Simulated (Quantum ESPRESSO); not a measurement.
**Run report: MoP, single-point calculation**

- system: MoP (P-6m2, 2 atoms in the cell)
- method: Kohn-Sham DFT of a periodic cell, PBEsol, SG15 PBE 1.2, no spin polarisation (Quantum ESPRESSO 7.5)

The structure derives from an entry of the Crystallography Open Database.

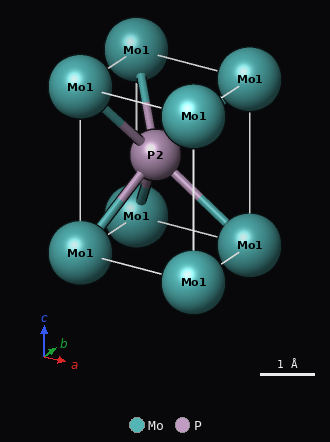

Fig. 1: The structure as given in the input (ball-and-stick view of the cell of the calculation, seen slightly off an axis; atoms are numbered from 1 in the order of the input). An atom can appear more than once, as a periodic image. Near neighbours in the periodic cell (some may lie outside the picture): Mo has 6 P at 2.45 Å; P has 6 Mo at 2.45 Å.

Input file
```
&CONTROL
  calculation = 'scf'
  prefix = 'pwscf'
  outdir = './tmp'
  pseudo_dir = './pseudo'
  tprnfor = .true.
  tstress = .true.
  disk_io = 'nowf'
/
&SYSTEM
  ibrav = 0
  nat = 2
  ntyp = 2
  ecutwfc = 70
  nbnd = 16
  input_dft = 'pbesol'
  occupations = 'smearing'
  smearing = 'fd'
  degauss = 0.00367493
/
&ELECTRONS
  conv_thr = 4d-10
  electron_maxstep = 120
  mixing_beta = 0.5
/
ATOMIC_SPECIES
Mo    95.9500 Mo_ONCV_PBE-1.2.upf
P     30.9738 P_ONCV_PBE-1.2.upf
CELL_PARAMETERS angstrom
   3.2230000000    0.0000000000    0.0000000000
  -1.6115000000    2.7911998764    0.0000000000
   0.0000000000    0.0000000000    3.1910000000
ATOMIC_POSITIONS crystal
Mo     0.0000000000    0.0000000000    0.0000000000
P      0.3333333333    0.6666666667    0.5000000000
K_POINTS automatic
6 6 6 0 0 0
```

Hardware: 4 threads of Arm Neoverse V2, 24 GiB of memory available, shared host.

Command:
```bash
OMP_NUM_THREADS=1 mpirun -n 4 pw.x -nk 4 -in pw.in > pw.out
```

Log
```
This program is part of the open-source Quantum ESPRESSO suite
     for quantum simulation of materials; please cite
         "P. Giannozzi et al., J. Phys.:Condens. Matter 21 395502 (2009);
         "P. Giannozzi et al., J. Phys.:Condens. Matter 29 465901 (2017);
         "P. Giannozzi et al., J. Chem. Phys. 152 154105 (2020);
          URL
     in publications or presentations arising from this work. More details at

     IMPORTANT: XC functional enforced from input :
     Exchange-correlation= PBESOL
                           (   1   4  10   8   0   0   0)
     Any further DFT definition will be discarded
     Please, verify this is what you really want

     Message from routine setup:
     using ibrav=0 with symmetry is DISCOURAGED, use correct ibrav instead

     K-points division:     npool     =       4
     Subspace diagonalization in iterative solution of the eigenvalue problem:
     a serial algorithm will be used

     G-vector sticks info
     --------------------
     sticks:   dense  smooth     PW     G-vecs:    dense   smooth      PW
     Sum         721     721    211                15345    15345    2543

     Using Slab Decomposition

     bravais-lattice index     =            0
     lattice parameter (alat)  =       6.0906  a.u.
     unit-cell volume          =     193.7201 (a.u.)^3
     number of atoms/cell      =            2
     number of atomic types    =            2
     number of electrons       =        19.00
     number of Kohn-Sham states=           16
     kinetic-energy cutoff     =      70.0000  Ry
     charge density cutoff     =     280.0000  Ry
     scf convergence threshold =      4.0E-10
     mixing beta               =       0.5000
     number of iterations used =            8  plain     mixing
     Exchange-correlation= PBESOL
                           (   1   4  10   8   0   0   0)

     celldm(1)=   6.090587  celldm(2)=   0.000000  celldm(3)=   0.000000
     celldm(4)=   0.000000  celldm(5)=   0.000000  celldm(6)=   0.000000

     crystal axes: (cart. coord. in units of alat)
               a(1) = (   1.000000   0.000000   0.000000 )
               a(2) = (  -0.500000   0.866025   0.000000 )
               a(3) = (   0.000000   0.000000   0.990071 )

     reciprocal axes: (cart. coord. in units 2 pi/alat)
               b(1) = (  1.000000  0.577350 -0.000000 )
               b(2) = (  0.000000  1.154701  0.000000 )
               b(3) = (  0.000000 -0.000000  1.010028 )

     PseudoPot. # 1 for Mo read from file:
     Mo_ONCV_PBE-1.2.upf
     Pseudo is Norm-conserving, Zval = 14.0
     Generated using ONCVPSP code by D. R. Hamann
     Using radial grid of  602 points,  6 beta functions with:
                l(1) =   0
                l(2) =   0
                l(3) =   1
                l(4) =   1
                l(5) =   2
                l(6) =   2

     PseudoPot. # 2 for P  read from file:
     P_ONCV_PBE-1.2.upf
     Pseudo is Norm-conserving, Zval =  5.0
     Generated using ONCVPSP code by D. R. Hamann
     Using radial grid of  602 points,  4 beta functions with:
                l(1) =   0
                l(2) =   0
                l(3) =   1
                l(4) =   1

     atomic species   valence    mass     pseudopotential
     Mo               14.00    95.95000     Mo( 1.00)
     P                 5.00    30.97380     P ( 1.00)

     12 Sym. Ops. (no inversion) found

   Cartesian axes

     site n.     atom                  positions (alat units)
         1        Mo     tau(   1) = (   0.0000000   0.0000000   0.0000000  )
         2        P      tau(   2) = (  -0.0000000   0.5773503   0.4950357  )

     number of k points=    28  Fermi-Dirac smearing, width (Ry)=  0.0037
                       cart. coord. in units 2pi/alat
        k(    1) = (   0.0000000   0.0000000   0.0000000), wk =   0.0092593
        k(    2) = (   0.0000000   0.0000000   0.1683380), wk =   0.0185185
        k(    3) = (   0.0000000   0.0000000   0.3366761), wk =   0.0185185
        k(    4) = (   0.0000000   0.0000000  -0.5050141), wk =   0.0092593
        k(    5) = (   0.0000000   0.1924501   0.0000000), wk =   0.0555556
        k(    6) = (   0.0000000   0.1924501   0.1683380), wk =   0.1111111
        k(    7) = (   0.0000000   0.1924501   0.3366761), wk =   0.1111111
        k(    8) = (   0.0000000   0.1924501  -0.5050141), wk =   0.0555556
        k(    9) = (   0.0000000   0.3849002   0.0000000), wk =   0.0555556
        k(   10) = (   0.0000000   0.3849002   0.1683380), wk =   0.1111111
        k(   11) = (   0.0000000   0.3849002   0.3366761), wk =   0.1111111
        k(   12) = (   0.0000000   0.3849002  -0.5050141), wk =   0.0555556
        k(   13) = (   0.0000000  -0.5773503   0.0000000), wk =   0.0277778
        k(   14) = (   0.0000000  -0.5773503   0.1683380), wk =   0.0555556
        k(   15) = (   0.0000000  -0.5773503   0.3366761), wk =   0.0555556
        k(   16) = (   0.0000000  -0.5773503  -0.5050141), wk =   0.0277778
        k(   17) = (   0.1666667   0.2886751   0.0000000), wk =   0.0555556
        k(   18) = (   0.1666667   0.2886751   0.1683380), wk =   0.1111111
        k(   19) = (   0.1666667   0.2886751   0.3366761), wk =   0.1111111
        k(   20) = (   0.1666667   0.2886751  -0.5050141), wk =   0.0555556
        k(   21) = (   0.1666667   0.4811252   0.0000000), wk =   0.1111111
        k(   22) = (   0.1666667   0.4811252   0.1683380), wk =   0.2222222
        k(   23) = (   0.1666667   0.4811252   0.3366761), wk =   0.2222222
        k(   24) = (   0.1666667   0.4811252  -0.5050141), wk =   0.1111111
        k(   25) = (   0.3333333   0.5773503   0.0000000), wk =   0.0185185
        k(   26) = (   0.3333333   0.5773503   0.1683380), wk =   0.0370370
        k(   27) = (   0.3333333   0.5773503   0.3366761), wk =   0.0370370
        k(   28) = (   0.3333333   0.5773503  -0.5050141), wk =   0.0185185

     Dense  grid:    15345 G-vectors     FFT dimensions: (  36,  36,  36)

     Initial potential from superposition of free atoms

     starting charge      18.8869, renormalised to      19.0000
     Starting wfcs are random

     Self-consistent Calculation

     iteration #  1     ecut=    70.00 Ry     beta= 0.50
     Davidson diagonalization with overlap
     ethr =  1.00E-02,  avg # of iterations =  8.5

     Threshold (ethr) on eigenvalues was too large:
     Diagonalizing with lowered threshold

     Davidson diagonalization with overlap
     ethr =  3.04E-04,  avg # of iterations =  2.6

     total energy              =    -150.30070906 Ry
     estimated scf accuracy    <       0.05437494 Ry

     iteration #  2     ecut=    70.00 Ry     beta= 0.50
     Davidson diagonalization with overlap
     ethr =  2.86E-04,  avg # of iterations =  2.0

     total energy              =    -150.30987893 Ry
     estimated scf accuracy    <       0.01938349 Ry

     iteration #  3     ecut=    70.00 Ry     beta= 0.50
     Davidson diagonalization with overlap
     ethr =  1.02E-04,  avg # of iterations =  1.5

     total energy              =    -150.31330179 Ry
     estimated scf accuracy    <       0.00173369 Ry

     iteration #  4     ecut=    70.00 Ry     beta= 0.50
     Davidson diagonalization with overlap
     ethr =  9.12E-06,  avg # of iterations =  3.9

     total energy              =    -150.31342667 Ry
     estimated scf accuracy    <       0.00006791 Ry

     iteration #  5     ecut=    70.00 Ry     beta= 0.50
     Davidson diagonalization with overlap
     ethr =  3.57E-07,  avg # of iterations =  2.5

     total energy              =    -150.31343517 Ry
     estimated scf accuracy    <       0.00000354 Ry

     iteration #  6     ecut=    70.00 Ry     beta= 0.50
     Davidson diagonalization with overlap
     ethr =  1.86E-08,  avg # of iterations =  2.1

     total energy              =    -150.31343600 Ry
     estimated scf accuracy    <       0.00000009 Ry

     iteration #  7     ecut=    70.00 Ry     beta= 0.50
     Davidson diagonalization with overlap
     ethr =  4.79E-10,  avg # of iterations =  2.9

     total energy              =    -150.31343603 Ry
     estimated scf accuracy    <          4.5E-09 Ry

     iteration #  8     ecut=    70.00 Ry     beta= 0.50
     Davidson diagonalization with overlap
     ethr =  2.36E-11,  avg # of iterations =  2.6

     total energy              =    -150.31343603 Ry
     estimated scf accuracy    <          9.8E-10 Ry

     iteration #  9     ecut=    70.00 Ry     beta= 0.50
     Davidson diagonalization with overlap
     ethr =  5.17E-12,  avg # of iterations =  2.0

     End of self-consistent calculation

          k = 0.0000 0.0000 0.0000 (  1895 PWs)   bands (ev):

   -43.8358 -17.9568 -17.7379 -17.7379   3.3617  13.0508  13.9878  13.9878
    16.6201  17.5805  17.5805  21.4722  21.4722  22.8236  26.2391  26.2639

          k = 0.0000 0.0000 0.1683 (  1918 PWs)   bands (ev):

   -43.8306 -18.0333 -17.7313 -17.7313   3.8072  12.4444  14.1914  14.1914
    16.5916  16.6799  16.6799  21.9192  21.9192  23.1880  26.2456  26.2456

          k = 0.0000 0.0000 0.3367 (  1900 PWs)   bands (ev):

   -43.8203 -18.1834 -17.7181 -17.7181   4.9511  10.6410  14.5727  14.5727
    15.6865  15.6865  17.6429  21.0111  21.0111  24.0926  28.1243  28.5628

          k = 0.0000 0.0000-0.5050 (  1912 PWs)   bands (ev):

   -43.8151 -18.2570 -17.7114 -17.7114   5.8433   9.4068  14.5796  14.5796
    15.6045  15.6045  18.6222  20.2810  20.2810  25.1865  25.9551  30.3642

          k = 0.0000 0.1925 0.0000 (  1904 PWs)   bands (ev):

   -43.8275 -17.9450 -17.8269 -17.7583   3.8622  12.5680  13.8273  14.4189
    15.0609  17.3893  19.5030  19.8766  20.6546  24.1396  25.8629  27.7855

          k = 0.0000 0.1925 0.1683 (  1907 PWs)   bands (ev):

   -43.8224 -18.0196 -17.8187 -17.7514   4.2563  12.5066  13.3331  14.4627
    15.0031  16.5814  18.6155  20.8846  21.5703  24.4842  25.6959  27.3067

          k = 0.0000 0.1925 0.3367 (  1905 PWs)   bands (ev):

   -43.8123 -18.1658 -17.8025 -17.7378   5.2275  10.9479  13.6696  14.2555
    15.2278  16.0873  18.2453  20.5903  21.7264  25.7752  26.3027  28.4150

          k = 0.0000 0.1925-0.5050 (  1896 PWs)   bands (ev):

   -43.8072 -18.2374 -17.7945 -17.7310   5.9116   9.9482  13.9799  14.0125
    15.1749  16.1826  18.8233  19.8123  21.3284  26.4004  26.8070  28.7992

          k = 0.0000 0.3849 0.0000 (  1920 PWs)   bands (ev):

   -43.8110 -18.0010 -17.9212 -17.7986   5.1145  10.9915  13.7964  13.8473
    15.4263  17.0385  18.9322  19.5306  21.3832  24.0620  26.8982  28.7300

          k = 0.0000 0.3849 0.1683 (  1918 PWs)   bands (ev):

   -43.8060 -17.9970 -17.9848 -17.7914   5.3551  11.1092  12.9236  14.6045
    14.6341  17.1877  19.0868  20.6274  20.6749  24.7682  26.0341  28.7272

          k = 0.0000 0.3849 0.3367 (  1924 PWs)   bands (ev):

   -43.7961 -18.1302 -17.9681 -17.7770   5.8458  11.0235  12.6194  13.5901
    15.1852  17.4956  18.4954  21.0949  22.3677  23.4849  26.5679  28.1392

          k = 0.0000 0.3849-0.5050 (  1918 PWs)   bands (ev):

   -43.7912 -18.1980 -17.9574 -17.7697   6.0950  10.8789  12.6669  13.1877
    15.2573  17.6646  19.1093  20.1331  23.1769  24.5575  24.9108  27.3537

          k = 0.0000-0.5774 0.0000 (  1910 PWs)   bands (ev):

   -43.8027 -18.0862 -17.9094 -17.8187   6.0288  10.0022  13.3571  13.5056
    16.0554  16.8764  19.0294  19.6708  21.9841  23.4071  25.6263  29.0639

          k = 0.0000-0.5774 0.1683 (  1918 PWs)   bands (ev):

   -43.7978 -18.0741 -17.9777 -17.8113   6.1250  10.1246  12.7017  14.5503
    14.6558  18.2016  19.1837  19.7105  21.0693  24.0824  26.0404  28.3079

          k = 0.0000-0.5774 0.3367 (  1920 PWs)   bands (ev):

   -43.7881 -18.1121 -18.0496 -17.7964   6.2212  10.5557  12.4403  13.3002
    15.8182  18.5481  18.6491  20.8713  21.9555  23.2244  24.8764  27.9182

          k = 0.0000-0.5774-0.5050 (  1936 PWs)   bands (ev):

   -43.7832 -18.1782 -18.0373 -17.7890   6.2192  11.1318  11.9988  12.8593
    16.2165  18.7509  19.1370  20.8680  22.3176  23.4872  24.0333  25.6036

          k = 0.1667 0.2887 0.0000 (  1918 PWs)   bands (ev):

   -43.8151 -17.9416 -17.9272 -17.8054   4.7501  11.5429  13.8766  14.1173
    15.0115  16.8996  18.7429  19.7638  21.2771  25.2512  26.3546  28.5368

          k = 0.1667 0.2887 0.1683 (  1918 PWs)   bands (ev):

   -43.8101 -17.9993 -17.9309 -17.7980   5.0393  11.8375  12.8661  13.9023
    15.2313  16.6198  19.5699  20.0896  21.1024  25.1633  27.1048  27.7656

          k = 0.1667 0.2887 0.3367 (  1915 PWs)   bands (ev):

   -43.8002 -18.1392 -17.9115 -17.7832   5.6824  11.3384  12.4895  13.6664
    15.0876  17.1037  18.9425  20.3186  22.3240  24.9687  26.5899  28.1042

          k = 0.1667 0.2887-0.5050 (  1924 PWs)   bands (ev):

   -43.7952 -18.2079 -17.9017 -17.7758   6.0574  10.7325  12.5339  13.8726
    14.9127  17.3766  19.0437  19.8330  22.7635  25.9339  25.9526  26.8941

          k = 0.1667 0.4811 0.0000 (  1913 PWs)   bands (ev):

   -43.8027 -18.0427 -17.9094 -17.8639   5.9685  10.4737  13.0874  13.5293
    16.1180  16.3486  18.2493  19.3939  22.8565  24.6125  27.3772  28.5067

          k = 0.1667 0.4811 0.1683 (  1917 PWs)   bands (ev):

   -43.7978 -18.0314 -17.9775 -17.8557   6.0751  10.7113  12.5611  13.4194
    15.2762  17.6546  19.0710  19.6151  21.8381  25.1471  26.5831  28.1862

          k = 0.1667 0.4811 0.3367 (  1921 PWs)   bands (ev):

   -43.7881 -18.1123 -18.0081 -17.8394   6.2409  10.9211  12.0377  13.1836
    15.5399  18.8345  19.0170  20.4830  21.9979  23.5457  25.7717  26.8988

          k = 0.1667 0.4811-0.5050 (  1932 PWs)   bands (ev):

   -43.7832 -18.1783 -17.9966 -17.8312   6.2970  11.2005  11.3139  13.7110
    15.6157  19.0514  19.3429  20.4733  22.6068  23.2634  24.7011  25.4708

          k = 0.3333 0.5774 0.0000 (  1890 PWs)   bands (ev):

   -43.7985 -18.0001 -17.9607 -17.9034   6.4702  10.6857  12.0109  13.5478
    15.7678  17.2401  17.9632  18.1037  24.1882  26.1299  28.1679  28.4880

          k = 0.3333 0.5774 0.1683 (  1905 PWs)   bands (ev):

   -43.7937 -17.9887 -17.9707 -17.9516   6.4835  11.3327  11.5160  12.8506
    15.6136  18.1706  18.4204  18.9833  23.2040  26.0015  27.4110  27.4146

          k = 0.3333 0.5774 0.3367 (  1914 PWs)   bands (ev):

   -43.7840 -18.1032 -17.9660 -17.9334   6.4971  10.7151  11.9245  12.9363
    15.7871  18.6266  20.1945  20.4502  22.0077  22.9985  24.7983  28.4455

          k = 0.3333 0.5774-0.5050 (  1920 PWs)   bands (ev):

   -43.7792 -18.1684 -17.9546 -17.9243   6.4964  10.3776  11.5824  14.0530
    15.9513  18.8376  20.6311  21.5013  21.5482  22.2579  22.8207  28.1774

     the Fermi energy is    17.3728 ev

!    total energy              =    -150.31343603 Ry
     estimated scf accuracy    <          5.8E-11 Ry
     smearing contrib. (-TS)   =      -0.00050064 Ry
     internal energy E=F+TS    =    -150.31293538 Ry

     The total energy is F=E-TS. E is the sum of the following terms:
     one-electron contribution =     -30.09939541 Ry
     hartree contribution      =      25.27773190 Ry
     xc contribution           =     -19.07362029 Ry
     ewald contribution        =    -126.41765158 Ry

     convergence has been achieved in   9 iterations

     Forces acting on atoms (cartesian axes, Ry/au):

     atom    1 type  1   force =     0.00000000    0.00000000    0.00000000
     atom    2 type  2   force =    -0.00000000   -0.00000000    0.00000000

     Total force =     0.000000     Total SCF correction =     0.000000

     Computing stress (Cartesian axis) and pressure

          total   stress  (Ry/bohr**3)                   (kbar)     P=      -25.73
  -0.00015312  -0.00000000   0.00000000          -22.52       -0.00        0.00
  -0.00000000  -0.00015312   0.00000000           -0.00      -22.52        0.00
   0.00000000   0.00000000  -0.00021855            0.00        0.00      -32.15

=------------------------------------------------------------------------------=
   JOB DONE.
=------------------------------------------------------------------------------=
```

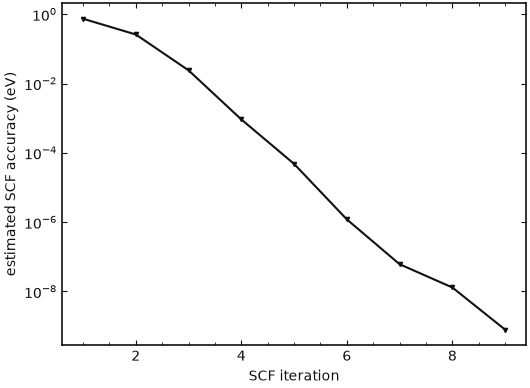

Fig. 2: Convergence of the self-consistent field: estimated SCF accuracy against the iteration. The field takes 9 iterations in all.

Results in brief

| quantity | value |
| --- | --- |
| outcome | converged |
| space group (tolerance 0.01 Å) | P-6m2 (187) |
| electrons treated | 19 |
| free energy | −2045.1185 eV |
| Fermi energy | 17.373 eV |
| gap on the k-point mesh | none (metallic) |
| pressure | −2.57 GPa |
| largest force (length of the vector) | under 0.001 eV/Å |
| wall time | 4.6 s (CPU time 18 s) |
| peak memory | 0.24 GiB |

Remarks

Further notes kept with the run: potentials made for another functional. Points of doubt noted for this run: coarse mesh; potentials made for another functional.
